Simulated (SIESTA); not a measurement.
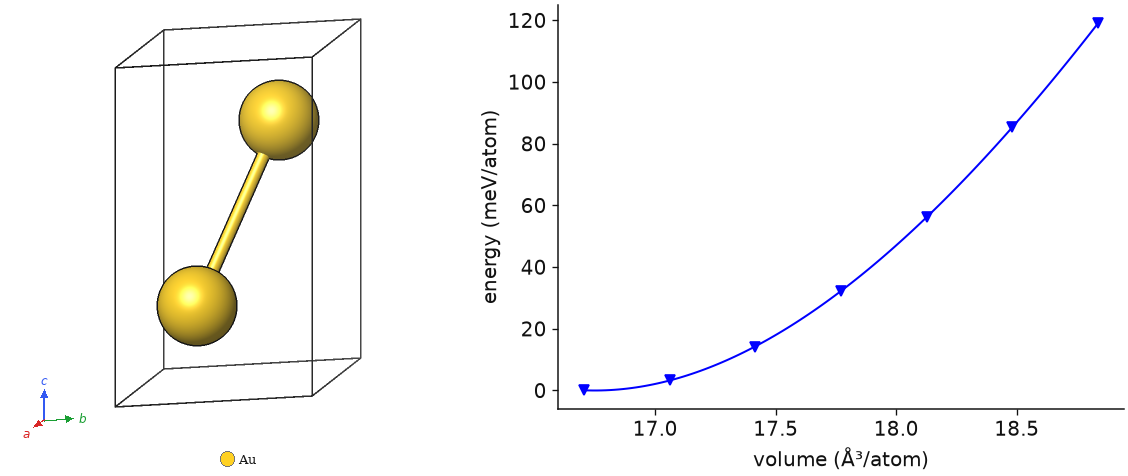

The picture above shows the energy against volume for Au, space group P6_3/mmc (No. 194). The conventional cell is drawn beside the plot.

Structure:
```
CELL_PARAMETERS angstrom
2.90000 0.00000 0.00000
-1.45000 2.51147 0.00000
0.00000 0.00000 4.88000
ATOMIC_POSITIONS crystal
Au 0.66667 0.33333 0.25000
Au 0.33333 0.66667 0.75000
```

Calculation (SIESTA 5.4.2): DFT in numerical atomic orbitals with pseudopotentials, no spin polarisation; energies at scaled volumes of the given cell, shape and fractions fixed, counted from the fit's minimum, third-order Birch-Murnaghan fit. Level: LDA.

k mesh 11×11×6; occupations Fermi–Dirac; smearing width 0.05 eV; potentials PseudoDojo 0.4 standard, converted to PSML, two zetas on semicore shells; program settings basis DZP, mesh cutoff 800 Ry.

This calculation gives: equilibrium volume 16.75 Å³/atom and bulk modulus 188 GPa.

Now the level changes from LDA to PBEsol. How do these quantities change?

The equilibrium volume rises from 16.75 to 17.20 Å³/atom (+2.7 %) and the bulk modulus falls from 188 to 170 GPa (−10 %).

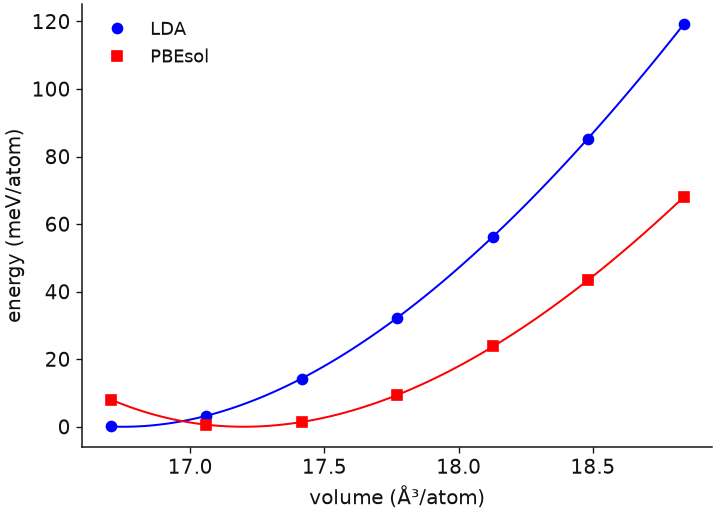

The two results together.

For LDA, limits of the calculation: the fit and the printed pressures may not fully agree, or the minimum may lie near the end of the range; mulliken charges mean little with such far-reaching orbitals; short basis over semicore shells; spin-orbit coupling left out, heavy elements; the atomic fractions, and in a volume scan the shape, are frozen while scaling, which makes layered, chain and framework solids too stiff.

For PBEsol, limits of the calculation: mulliken charges mean little with such far-reaching orbitals; short basis over semicore shells; spin-orbit coupling left out, heavy elements; the atomic fractions, and in a volume scan the shape, are frozen while scaling, which makes layered, chain and framework solids too stiff.

V0 and the bulk modulus come from third-order Birch–Murnaghan fits.

Wall time of the runs with 2 atoms in the input: PBEsol single point (7 runs), 27 to 30 s each; LDA single point (7 runs), 44 to 50 s each; PBEsol equation of state, 3.3 min; LDA equation of state, 5.5 min. They ran on one thread of Arm Neoverse V2 or Intel Xeon Platinum 8259CL (Skylake/Cascade Lake). The times give a sense of scale, and aren't a controlled comparison. The hosts were shared with other jobs.
